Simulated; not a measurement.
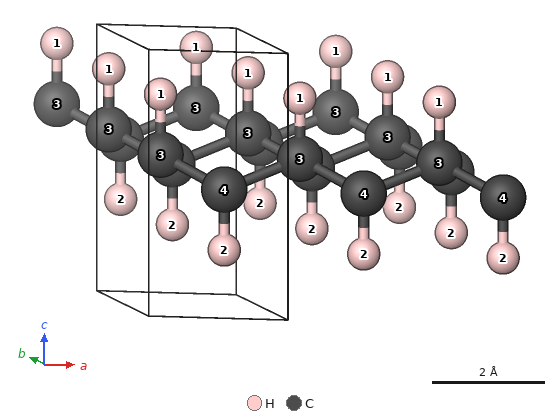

Reference structure: a symmetric starting cell of HC. A ball-and-stick model of the cell of the calculation, repeated 3 × 3 × 1 with one cell outlined, seen slightly off an axis.

Theory: DFT PBE, scalar-relativistic, plane waves, PAW. Settings: plane-wave cutoff 420 eV; k-point mesh 12 × 12 × 6; occupations gaussian; smearing width 0.02 eV; no spin polarisation.

The variant: The cell is strained by −5.0 % along c and −3.5 % across it (volume −11.5 %) and atoms are displaced by up to 0.16 Å (root mean square over those that move 0.14 Å) relative to the cell: C3 0.16 Å along −c, H2 0.13 Å along +c. No relaxation follows. The starting cell wasn't computed here and needn't be at equilibrium, so pressure and forces aren't due to the change alone.

The input:
```yaml
crystal:
  lattice:
    - [2.4403138248, 0.0, 0.0]
    - [-1.2201569124, 2.1133737655, 0.0]
    - [0.0, 0.0, 4.6309913963]
  atoms:
    - { symbol: H, position: [0.33333333, 0.66666667, 0.7466486764] }
    - { symbol: H, position: [0.66666667, 0.33333333, 0.2533513236] }
    - { symbol: C, position: [0.33333333, 0.66666667, 0.5130845724] }
    - { symbol: C, position: [0.66666667, 0.33333333, 0.4869154276] }
basis:
  ecutwfc: 420
kpoints:
  mp_grid: { grid: [12, 12, 6] }
hamiltonian:
  xc: pbe
scf:
  occupations: { method: gaussian, width: 0.02 }
output:
  forces: true
  stress: true
  eigenvalues: true
```

Launched with:
```bash
dft run input.yaml --threads 1 --pin off --max-ram 1331MiB --backend cpu --events-out ev --progress --plain --runs-dir out
```

### What does the calculation give for the changed structure?

The pressure is 51.6 GPa (not all of it need come from the change, since the unchanged cell can be under pressure at this level too). The principal stresses (compression positive) are 50.5 GPa along c and 52.2 GPa across it. The largest forces, 8 eV/Å, act on C3 and C4; on C3 it points along +c. The forces mostly point back along the displacements (cosine −0.94). Near-neighbour distances before and after: C–C 1.530 → 1.414 Å, C–H 1.105 → 1.082 Å. The space group stays P-3m1 (No. 164).

The changed structure in the same view:

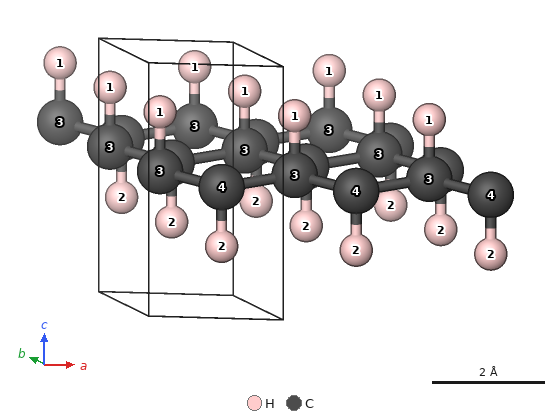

Timing: the PBE single point behind this (4 atoms in its input) needed 1.7 s (wall time) on one thread (processor not recorded). The program was a development build.
